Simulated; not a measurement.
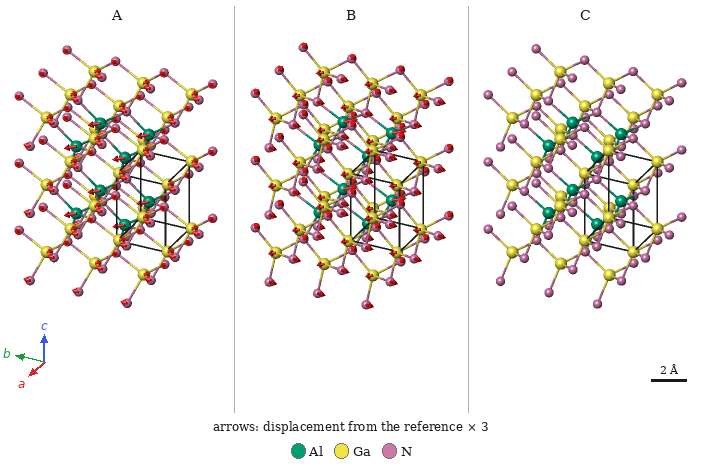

Energy scan for crystalline AlGaN₂ (P-4m2), in which a normal mode at the zone centre (one arbitrary combination within a set of 2 degenerate modes) is frozen in with the cell fixed, the amplitude being the largest displacement of an atom. The picture is a ball-and-stick view of the cell of the calculation, repeated 2 × 2 × 2 with one cell outlined, seen from a free direction. Red arrows: displacements from the reference.

These are results of an electronic-structure code, DFT r2SCAN, scalar-relativistic, plane waves, PAW, not measurements. Settings: plane-wave cutoff 500 eV; k-point mesh 8 × 8 × 6; occupations gaussian; smearing width 0.05 eV; no spin polarisation. Energies (free energies at the smearing named) are counted from the relaxed crystal.

Q: Order these geometries by energy, lowest first.

A: Lowest first: C (the amplitude 0.00 Å, 0 meV/cell), A (the amplitude 0.2625 Å, 500 meV/cell), B (the amplitude −0.30 Å, 650 meV/cell). Over the whole scan: the harmonic wavenumber of the mode is 264 cm⁻¹, a stable vibration. Of the computed points the lowest is at the amplitude 0.00 Å, 0 meV/cell. The well is symmetric.

Time and hardware: 10 of the runs behind this needed 9 to 73 s of wall time each (median 9.8 s), on 1 to 2 threads of Intel Xeon Platinum 8259CL (Skylake/Cascade Lake) or Intel Xeon at 2.5 GHz (Skylake/Cascade Lake). The hosts were shared, so the times are rough. The program was a development build.
